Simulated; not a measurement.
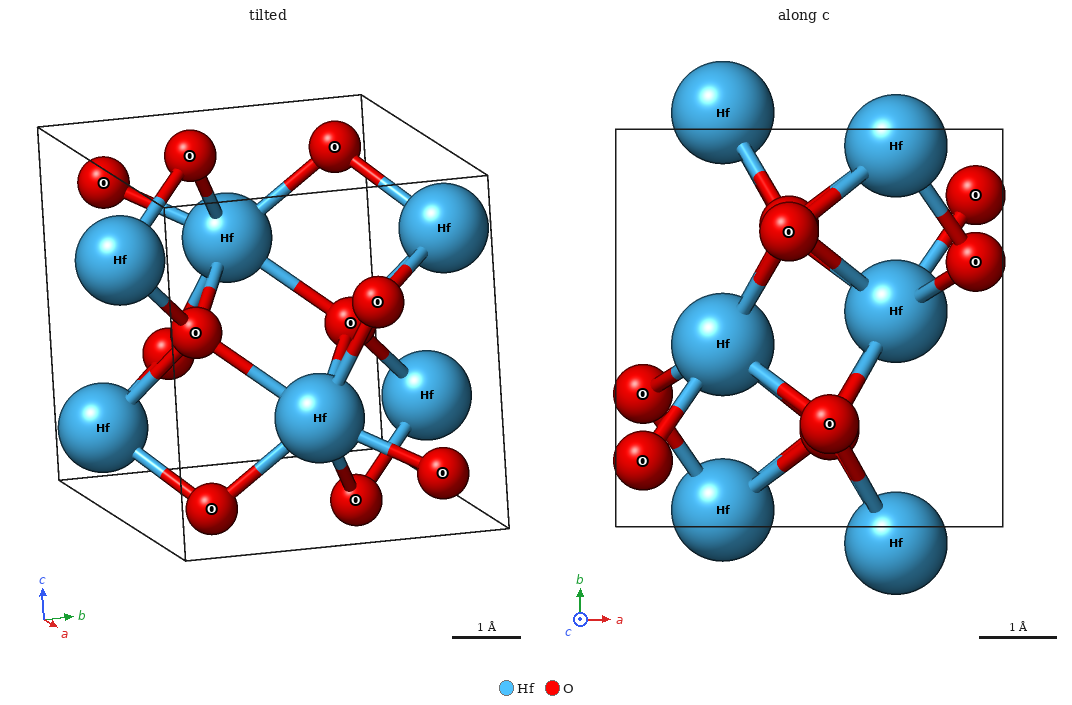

The structure above is drawn in ball-and-stick style and viewed slightly off an axis and along the c axis. The edges of the conventional unit cell are marked.

HfO2, space group P2_1/c (No. 14), a = 5.114 Å, b = 5.181 Å, c = 5.295 Å, α = 90.00°, β = 99.45°, γ = 90.00°. Origin of the cell: a structure as deposited in the Crystallography Open Database. Earlier steps of the study may have refined or changed the cell and positions. The program was used for an electronic-structure calculation on it.

This one geometry was computed with an electronic-structure code (DFT, plane waves, PAW) at six levels of theory: LDA, HSE06, PBE0, PBE, Hartree-Fock and r2SCAN. It was relaxed beforehand with r2SCAN.

> Which level gives the highest pressure at this volume, and what does that say about its equilibrium volume?

Highest: PBE (5.6 GPa) and Hartree-Fock (6.0 GPa), which points to the largest equilibrium volume. Lowest, with the smallest volume: LDA (-8.1 GPa). Levels within 0.5 GPa of each other can't be told apart.

> How does the band gap change with the level of theory?

LDA: a gap of 3.90 eV, indirect; PBE: a gap of 4.09 eV, indirect; r2SCAN: a gap of 4.60 eV, indirect; HSE06: a gap of 5.69 eV, indirect; PBE0: a gap of 6.45 eV, indirect; Hartree-Fock: a gap of 14.39 eV, indirect.

> Collect the results in a table.

| level | cutoff (eV) | k-mesh of the run's cell | gap (eV) | pressure (GPa) |
| --- | --- | --- | --- | --- |
| LDA | 420 | 6×6×6 | 3.90 | -8.1 |
| HSE06 | 420 | 4×4×4 | 5.69 | 0.0 |
| PBE0 | 420 | 4×4×4 | 6.45 | 0.1 |
| PBE | 420 | 6×6×6 | 4.09 | 5.6 |
| Hartree-Fock | 420 | 4×4×4 | 14.39 | 6.0 |
| r2SCAN | 500 | 6×6×6 | 4.60 | 0.0 |

Gaps are taken on the k-mesh or band path of each run.

Time and hardware: 6 timed runs behind this (inputs of 12 atoms) needed 24 s to 7 min of wall time each (median 3.2 min), on 4 threads of Arm Neoverse V1. Among them: LDA single point, 24 s; PBE band structure, 32 s; r2SCAN single point, 46 s; HSE06 single point, 5.6 min; PBE0 single point, 6.1 min. Launch command: `dft run input.yaml --threads 4 --pin off --max-ram 7372MiB --backend cpu --events-out ev --progress --plain --runs-dir out`. This isn't a like-for-like benchmark. The hosts were shared with other jobs. The program was a development build.
